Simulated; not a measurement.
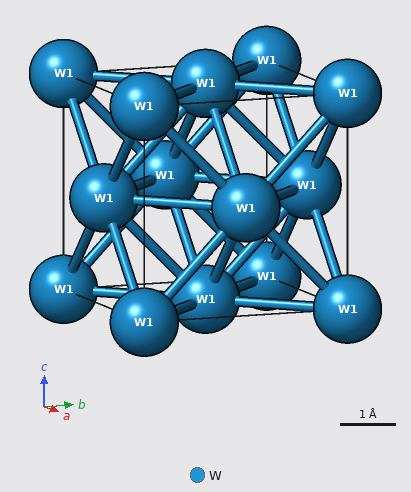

Fig. 1: The starting structure (ball-and-stick view of the cell 4 times as large as that of the calculation, set on its symmetry axes, seen slightly off an axis; atoms are numbered from 1 in the order of the input). Near neighbours in the crystal (not all of them lie inside the picture): W has 12 W at 2.85 Å.

# W: geometry relaxation (part 1 of 3)

- system: W (Fm-3m, 1 atom in the cell)
- method: DFT, LDA, plane waves, PAW, no spin polarisation

The structure derives from an entry of the Crystallography Open Database. Some settings of this run were made unusual or wrong on purpose. Figures and captions count atoms from 1; the log counts them from 0 in places.

### The input
```yaml
crystal:
  lattice:
    - [0.0, 2.0185031151, 2.0185031151]
    - [2.0185031151, 0.0, 2.0185031151]
    - [2.0185031151, 2.0185031151, 0.0]
  atoms:
    - { symbol: W, position: [0.0, 0.0, 0.0] }
basis:
  ecutwfc: 420
kpoints:
  mp_grid: { grid: [18, 18, 18] }
hamiltonian:
  xc: lda
scf:
  occupations: { method: gaussian, width: 0.1 }
  mixing: { algorithm: anderson, beta: 0.001, ndim: 1 }
  max_iter: 60
output:
  forces: true
  eigenvalues: true
  stress: true
relax:
  adjacent_minimum: "off"
  f_tol: 0.005
  max_steps: 50
  cell: { stress_tol: 0.05 }
```

Command:
```bash
dft run input.yaml --threads 1 --pin off --max-ram 2560MiB --backend cpu --events-out ev --progress --plain --runs-dir out
```

### Log
```
The last accepted step is kept in [file] (removed where the run ends without a failure and the disk answers)
Engine: dft, aarch64-unknown-linux-gnu
Pseudopotentials: kind: paw
Pseudopotential: W, paw, valence charge 14, recommended cutoff 420 eV (normal), W.paw
Functional definition: SPW92
  exchange = slater_x
  correlation = pw_c
Crystal: 1 atoms, lattice volume = 16.448 Å³
Basis set: ecut = 420 eV, 331 PW (Γ)
Bands: 11, of which v1, the nominal top of the filled ones, is band 7 counted from 1 (6 counted from 0)
Symmetry: 48 space group operations
Space group: Fm-3m (ITA 225), of the structure as read, at distance tolerance 2.5e-5 Å
k-points: 195 of 5832
Non-local potential: W, projectors of the file, l = 0: 3, l = 1: 2, l = 2: 2, l = 3: 1
PAW form: soft (Blöchl's): semilocal exchange-correlation on the pseudo side does not see the compensation charge
PAW frozen core: W, regenerated for the run's functional, and the local potential with it (the file was generated under x = pbe(κ = 0.804, μ = 0.2195149727645171), c = pbe(β = 0.06672455060314922))
PAW one-centre angular grid: W, 590 points (default); XC on 64 Gauss nodes
Initial density: superposition of atomic densities (neutral atoms: chi_scale 0, normalization atom), corrected by the library's trained network
Initial wavefunctions: pseudopotential atomic-orbital guess
Functional: x = slater, c = lda
SCF iter   1: F=—  HF=-10129.323157 eV  |F-HF|=—  |Δ(HF+E_count)|=         —  Δρ=7.14e-3  dr2=6.94e-3  ethr=1.77e-3  ⟨swp⟩=5.0  Hψ=11476  notcnv=0
preconditioner: auto → none  [metal: Δε(μ)=0.004 eV  Ē_g=8.444 eV  σ=0.100 eV  W_gap=0.02  n_scr=0 (ndim 1)  ℏωp=22.4 eV  f_vac=0.000  D(μ)=1.28/eV (n_scr^D=14)]
SCF iter   2: F=—  HF=-10129.322895 eV  |F-HF|=—  |Δ(HF+E_count)|=   2.62e-4  Δρ=7.12e-3  dr2=7.03e-3  ethr=4.96e-5  ⟨swp⟩=1.0  Hψ=3705  notcnv=0
SCF iter   3: F=—  HF=-10129.322896 eV  |F-HF|=—  |Δ(HF+E_count)|=   8.04e-7  Δρ=7.11e-3  dr2=7.02e-3  ethr=4.96e-5  ⟨swp⟩=1.0  Hψ=2126  notcnv=0
SCF iter   4: F=—  HF=-10129.322888 eV  |F-HF|=—  |Δ(HF+E_count)|=   7.91e-6  Δρ=7.11e-3  dr2=7.00e-3  ethr=4.96e-5  ⟨swp⟩=1.0  Hψ=2126  notcnv=0
SCF iter   5: F=—  HF=-10129.322880 eV  |F-HF|=—  |Δ(HF+E_count)|=   8.14e-6  Δρ=7.10e-3  dr2=6.98e-3  ethr=4.96e-5  ⟨swp⟩=1.0  Hψ=2126  notcnv=0
SCF iter   6: F=—  HF=-10129.322872 eV  |F-HF|=—  |Δ(HF+E_count)|=   8.07e-6  Δρ=7.09e-3  dr2=6.96e-3  ethr=4.96e-5  ⟨swp⟩=1.0  Hψ=2126  notcnv=0
SCF iter   7: F=—  HF=-10129.322864 eV  |F-HF|=—  |Δ(HF+E_count)|=   8.12e-6  Δρ=7.08e-3  dr2=6.94e-3  ethr=4.96e-5  ⟨swp⟩=1.0  Hψ=2126  notcnv=0
SCF iter   8: F=—  HF=-10129.322855 eV  |F-HF|=—  |Δ(HF+E_count)|=   8.19e-6  Δρ=7.07e-3  dr2=6.92e-3  ethr=4.96e-5  ⟨swp⟩=1.0  Hψ=2126  notcnv=0
SCF iter   9: F=—  HF=-10129.322848 eV  |F-HF|=—  |Δ(HF+E_count)|=   7.93e-6  Δρ=7.06e-3  dr2=6.90e-3  ethr=4.94e-5  ⟨swp⟩=1.0  Hψ=2126  notcnv=0
SCF iter  10: F=—  HF=-10129.322839 eV  |F-HF|=—  |Δ(HF+E_count)|=   8.31e-6  Δρ=7.05e-3  dr2=6.87e-3  ethr=4.93e-5  ⟨swp⟩=1.0  Hψ=2126  notcnv=0
SCF iter  11: F=—  HF=-10129.322831 eV  |F-HF|=—  |Δ(HF+E_count)|=   7.98e-6  Δρ=7.04e-3  dr2=6.85e-3  ethr=4.91e-5  ⟨swp⟩=1.0  Hψ=2126  notcnv=0
SCF iter  12: F=—  HF=-10129.322823 eV  |F-HF|=—  |Δ(HF+E_count)|=   7.99e-6  Δρ=7.03e-3  dr2=6.83e-3  ethr=4.89e-5  ⟨swp⟩=1.0  Hψ=2126  notcnv=0
SCF iter  13: F=—  HF=-10129.322815 eV  |F-HF|=—  |Δ(HF+E_count)|=   7.88e-6  Δρ=7.02e-3  dr2=6.81e-3  ethr=4.88e-5  ⟨swp⟩=1.0  Hψ=2126  notcnv=0
SCF iter  14: F=—  HF=-10129.322807 eV  |F-HF|=—  |Δ(HF+E_count)|=   7.98e-6  Δρ=7.01e-3  dr2=6.79e-3  ethr=4.86e-5  ⟨swp⟩=1.0  Hψ=2126  notcnv=0
SCF iter  15: F=—  HF=-10129.322799 eV  |F-HF|=—  |Δ(HF+E_count)|=   7.93e-6  Δρ=7.00e-3  dr2=6.77e-3  ethr=4.85e-5  ⟨swp⟩=1.0  Hψ=2126  notcnv=0
SCF iter  16: F=—  HF=-10129.322792 eV  |F-HF|=—  |Δ(HF+E_count)|=   7.75e-6  Δρ=6.99e-3  dr2=6.74e-3  ethr=4.83e-5  ⟨swp⟩=1.0  Hψ=2126  notcnv=0
SCF iter  17: F=—  HF=-10129.322784 eV  |F-HF|=—  |Δ(HF+E_count)|=   8.00e-6  Δρ=6.98e-3  dr2=6.72e-3  ethr=4.82e-5  ⟨swp⟩=1.0  Hψ=2126  notcnv=0
SCF iter  18: F=—  HF=-10129.322776 eV  |F-HF|=—  |Δ(HF+E_count)|=   7.76e-6  Δρ=6.97e-3  dr2=6.70e-3  ethr=4.80e-5  ⟨swp⟩=1.0  Hψ=2126  notcnv=0
SCF iter  19: F=—  HF=-10129.322768 eV  |F-HF|=—  |Δ(HF+E_count)|=   7.79e-6  Δρ=6.96e-3  dr2=6.68e-3  ethr=4.79e-5  ⟨swp⟩=1.0  Hψ=2126  notcnv=0
SCF iter  20: F=—  HF=-10129.322761 eV  |F-HF|=—  |Δ(HF+E_count)|=   7.63e-6  Δρ=6.95e-3  dr2=6.66e-3  ethr=4.77e-5  ⟨swp⟩=1.0  Hψ=2126  notcnv=0
SCF iter  21: F=—  HF=-10129.322753 eV  |F-HF|=—  |Δ(HF+E_count)|=   7.75e-6  Δρ=6.94e-3  dr2=6.64e-3  ethr=4.76e-5  ⟨swp⟩=1.0  Hψ=2126  notcnv=0
SCF iter  22: F=—  HF=-10129.322745 eV  |F-HF|=—  |Δ(HF+E_count)|=   7.55e-6  Δρ=6.93e-3  dr2=6.62e-3  ethr=4.74e-5  ⟨swp⟩=1.0  Hψ=2126  notcnv=0
SCF iter  23: F=—  HF=-10129.322738 eV  |F-HF|=—  |Δ(HF+E_count)|=   7.74e-6  Δρ=6.92e-3  dr2=6.60e-3  ethr=4.73e-5  ⟨swp⟩=1.0  Hψ=2126  notcnv=0
SCF iter  24: F=—  HF=-10129.322730 eV  |F-HF|=—  |Δ(HF+E_count)|=   7.51e-6  Δρ=6.91e-3  dr2=6.57e-3  ethr=4.71e-5  ⟨swp⟩=1.0  Hψ=2126  notcnv=0
SCF iter  25: F=—  HF=-10129.322722 eV  |F-HF|=—  |Δ(HF+E_count)|=   7.64e-6  Δρ=6.91e-3  dr2=6.55e-3  ethr=4.70e-5  ⟨swp⟩=1.0  Hψ=2126  notcnv=0
SCF iter  26: F=—  HF=-10129.322715 eV  |F-HF|=—  |Δ(HF+E_count)|=   7.83e-6  Δρ=6.90e-3  dr2=6.53e-3  ethr=4.68e-5  ⟨swp⟩=1.0  Hψ=2126  notcnv=0
SCF iter  27: F=—  HF=-10129.322707 eV  |F-HF|=—  |Δ(HF+E_count)|=   7.57e-6  Δρ=6.89e-3  dr2=6.51e-3  ethr=4.67e-5  ⟨swp⟩=1.0  Hψ=2126  notcnv=0
SCF iter  28: F=—  HF=-10129.322699 eV  |F-HF|=—  |Δ(HF+E_count)|=   7.86e-6  Δρ=6.88e-3  dr2=6.49e-3  ethr=4.65e-5  ⟨swp⟩=1.0  Hψ=2126  notcnv=0
SCF iter  29: F=—  HF=-10129.322692 eV  |F-HF|=—  |Δ(HF+E_count)|=   7.49e-6  Δρ=6.87e-3  dr2=6.47e-3  ethr=4.64e-5  ⟨swp⟩=1.0  Hψ=2126  notcnv=0
SCF iter  30: F=—  HF=-10129.322684 eV  |F-HF|=—  |Δ(HF+E_count)|=   7.68e-6  Δρ=6.86e-3  dr2=6.45e-3  ethr=4.62e-5  ⟨swp⟩=1.0  Hψ=2126  notcnv=0
SCF iter  31: F=—  HF=-10129.322676 eV  |F-HF|=—  |Δ(HF+E_count)|=   7.58e-6  Δρ=6.85e-3  dr2=6.43e-3  ethr=4.61e-5  ⟨swp⟩=1.0  Hψ=2126  notcnv=0
SCF iter  32: F=—  HF=-10129.322670 eV  |F-HF|=—  |Δ(HF+E_count)|=   6.23e-6  Δρ=6.84e-3  dr2=6.41e-3  ethr=7.14e-6  ⟨swp⟩=1.3  Hψ=5315  notcnv=0
Mixer restart at iter 32: flushing history
iteration 32: the SCF's residuals had fallen too slowly under its mixing. It goes on by minimising its free energy, and can end on another state than longer mixing would; under `scf.algorithm: density_mixing` no SCF does so, but by `scf.convergence.dm_fallback`
SCF iter  33: F=—  HF=-10129.321033 eV  |F-HF|=—  |Δ(HF+E_count)|=   1.64e-3  Δρ=2.28e-3  dr2=8.82e-4  ethr=7.14e-6  ⟨swp⟩=3.2  Hψ=19647  notcnv=0
SCF iter  34: F=—  HF=-10129.320623 eV  |F-HF|=—  |Δ(HF+E_count)|=   4.10e-4  Δρ=3.42e-4  dr2=2.19e-5  ethr=6.30e-6  ⟨swp⟩=3.1  Hψ=11356  notcnv=0
SCF iter  35: F=-10129.320613 eV  HF=-10129.320613 eV  |F-HF|=8.93e-10  |Δ(HF+E_count)|=   9.96e-6  Δρ=4.14e-6  dr2=1.72e-9  ethr=7.14e-10  ⟨swp⟩=4.1  Hψ=10078  notcnv=0
SCF iter  36: F=-10129.320613 eV  HF=-10129.320613 eV  |F-HF|=8.95e-10  |Δ(HF+E_count)|=  3.64e-12  Δρ=4.16e-6  dr2=1.73e-9  ethr=1.23e-11  ⟨swp⟩=2.3  Hψ=8922  notcnv=0
SCF 1 converged in 36 iterations: F = -10129.320613 eV  dr2 = 1.73e-9
  greatest PAW one-centre occupation: 1.000 electrons in one spin orbital (limit 2), on the W atom at site 0 (counted from 0), in its partial waves of l = 0
relax step   1: F+E_penalty+E_count = -10129.32061308 eV  Δ(F+E_penalty+E_count) = +0.000e0 eV  max|allowed force component| = 0.000e0 eV/Å  Δτ_max = 0.0000 Å  P = -13.692 GPa  Ω = 16.448 Å³  (36 SCF iters, dr2 threshold 1.00e-7 eV, accepted)
Crystal: 1 atoms, lattice volume = 14.158 Å³
Basis set: ecut = 420 eV, 283 PW (Γ)
Initial density: handed on by an earlier stage of this run
Initial wavefunctions: those handed on with the density
iter 1 solved again at ethr=1.91e-5 eV; its pass at ethr=3.10e-3 eV (dr2=2.68e-3 eV) is discarded
```

The run behind this needed 38 s of wall time on one thread of Arm Neoverse V2, with a peak memory of 0.35 GiB. The host was shared with other jobs. The program was a development build.
